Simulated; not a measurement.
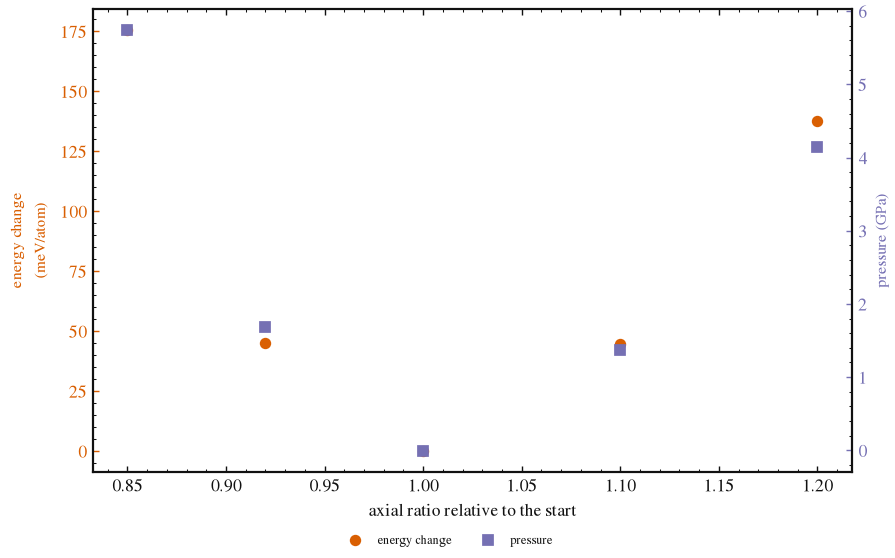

The plot gives the computed energy change and pressure against relative axial ratio for Al₃Cu₂, space group P-3m1 (No. 164).

The given structure:
```
CELL_PARAMETERS angstrom
4.09859 0.00000 0.00000
-2.04929 3.54948 0.00000
0.00000 0.00000 4.98210
ATOMIC_POSITIONS crystal
Al 0.00000 0.00000 0.00000
Al 0.33333 0.66667 0.35151
Al 0.66667 0.33333 0.64849
Cu 0.33333 0.66667 0.84229
Cu 0.66667 0.33333 0.15771
```

How it was computed, with an electronic-structure code: deformation of a crystal at fixed volume, lengths along the axis scaled against those across it, fractional coordinates fixed, by plane-wave density functional theory with PAW datasets, free energies less that of the undisturbed cell, pressure positive in compression; scalar-relativistic. Level: PBEsol, no spin polarisation.

- wave cutoff: 420 eV
- k mesh: 18×18×12
- occupations: Gaussian
- smearing width: 0.15 eV
- k shift: (0, 0, 0) (mesh steps)
- start: relaxed
- path: axial
- axis direction: (0, 0, 1) (Cartesian unit vector)

Where is the energy change lowest, and are there other minima?

The lowest computed point is at relative axial ratio 1.00 (0 meV/atom), and no other minimum shows.

Read off the course of the pressure.

It goes from 5.745 GPa at relative axial ratio 0.85 to 4.142 GPa at 1.20, not monotonically, with a low of −0.010 GPa at 1.00.

Caveats: the atomic fractions, and in a volume scan the shape, are frozen while scaling, which makes layered, chain and framework solids too stiff.

Timing: 5 of the runs behind this (PBEsol single point; inputs of 5 atoms) needed 15 to 26 s of wall time each (median 17 s), on one thread of AMD EPYC 9R45 (Zen 5). Launch command: `dft run input.yaml --threads 1 --pin off --max-ram 2560MiB --backend cpu --events-out ev --progress --plain --runs-dir out`. The hosts were shared, so the times are rough. The program was a development build.
